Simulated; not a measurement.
A periodic structure is given below.

```cif
data_structure
_symmetry_space_group_name_H-M 'F m m m'
_symmetry_Int_Tables_number 69
_cell_length_a 2.4558
_cell_length_b 4.2535
_cell_length_c 7.1235
_cell_angle_alpha 90.000
_cell_angle_beta 90.000
_cell_angle_gamma 90.000
_cell_volume 74.41
loop_
_atom_site_label
_atom_site_type_symbol
_atom_site_symmetry_multiplicity
_atom_site_Wyckoff_symbol
_atom_site_fract_x
_atom_site_fract_y
_atom_site_fract_z
_atom_site_occupancy
C1 C 8 h 0.50000 0.66670 0.00000 1
```

**Describe what this structure looks like.**

The element is carbon. It is face-centred orthorhombic, space group Fmmm (No. 69). The cell holds eight atoms. About every C there are three C in a trigonal planar arrangement at 1.42 Å. The contacts within bonding distance build C layers parallel to (001).

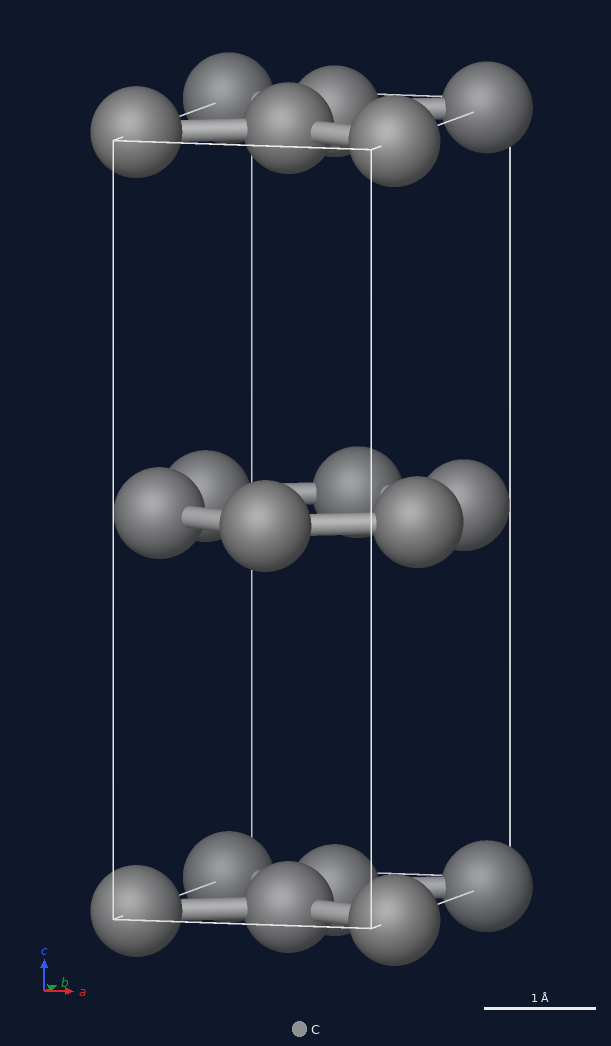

The crystal in a ball-and-stick representation, seen slightly off an axis. The edges of the conventional unit cell are marked. Colours: carbon grey.

The model was built from a structure as deposited in the Crystallography Open Database. The picture shows the end point of a geometry optimisation with the program, DFT r2SCAN, scalar-relativistic, plane waves, PAW.

Timing: a run of the r2SCAN cell relaxation behind this (2 atoms in its input) took 39 s on one thread of Intel Xeon 6975P-C (Granite Rapids), with a peak memory of 0.51 GiB. Command: `dft run input.yaml --threads 1 --pin off --max-ram 2560MiB --backend cpu --events-out ev --progress --plain --runs-dir out`. The host was shared, so the time is rough. The program was a development build.
